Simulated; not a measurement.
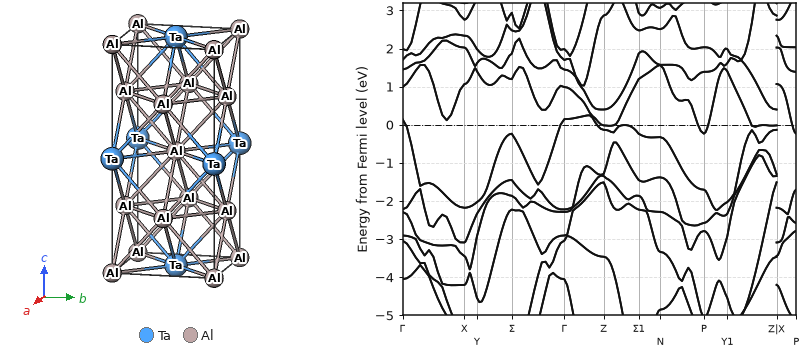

Band structure, beside the structure. Energies are counted from the Fermi level.

Input of the run:

```yaml
crystal:
  lattice:
    - [-1.9206, 1.9206, 4.2701]
    - [1.9206, -1.9206, 4.2701]
    - [1.9206, 1.9206, -4.2701]
  atoms:
    - { symbol: Ta, position: [0.5, 0.5, 0.0] }
    - { symbol: Al, position: [0.25, 0.75, 0.5] }
    - { symbol: Al, position: [0.75, 0.25, 0.5] }
    - { symbol: Al, position: [0.0, 0.0, 0.0] }
hamiltonian:
  xc: pbesol
  pseudopotentials: { kind: paw_fr }
magnetization:
  noncollinear: true
  spin_orbit: true
kpoints:
  mp_grid: { grid: [10, 10, 10] }
  band_path:
    path:
      - [[0.0, 0.0, 0.0], [0.0, 0.0, 0.5], [-0.1011504367, 0.1011504367, 0.5], [-0.3005752183, 0.3005752183, 0.3005752183], [0.0, 0.0, 0.0], [0.5, 0.5, -0.5], [0.3005752183, 0.6994247817, -0.3005752183], [0.0, 0.5, 0.0], [0.25, 0.25, 0.25], [0.5, 0.5, -0.1011504367], [0.5, 0.5, -0.5]]
      - [[0.0, 0.0, 0.5], [0.25, 0.25, 0.25]]
    npoints: 14
scf:
  occupations: { method: fermi_dirac, width: 0.05 }
  n_extra_bands: 10
output:
  forces: true
  stress: true
  eigenvalues: true
  fatbands: false
```

System: TaAl₃, space group I4/mmm (No. 139), 4 atoms in the primitive cell.

PBEsol, built-in PAW, spin-orbit coupling, no magnetisation, 10×10×10 k mesh, 420 eV cutoff, Fermi-Dirac smearing of 0.05 eV.

Is there a gap at the Fermi level?

Answer. A metal: bands cross the Fermi level along this path.

The PAW data sets were made with another functional. Bands are joined in order of energy, so crossings between the computed points show as kinks or gaps. In reduced coordinates of the cell that was run, X is (0, 0, 0.5), Y is (−0.101, 0.101, 0.5), Σ is (−0.301, 0.301, 0.301), Z is (0.5, 0.5, −0.5), Σ1 is (0.301, 0.699, −0.301), N is (0, 0.5, 0), P is (0.25, 0.25, 0.25) and Y1 is (0.5, 0.5, −0.101).

The PBEsol band structure with spin-orbit coupling behind this (4 atoms in its input) needed 52 s on 2 threads of Arm Neoverse V1, with a peak memory of 0.66 GiB. Command: `dft run input.yaml --threads 2 --pin off --max-ram 5632MiB --backend cpu --events-out ev --progress --plain --runs-dir out`. The host was shared, so the time is rough. The program was a development build.
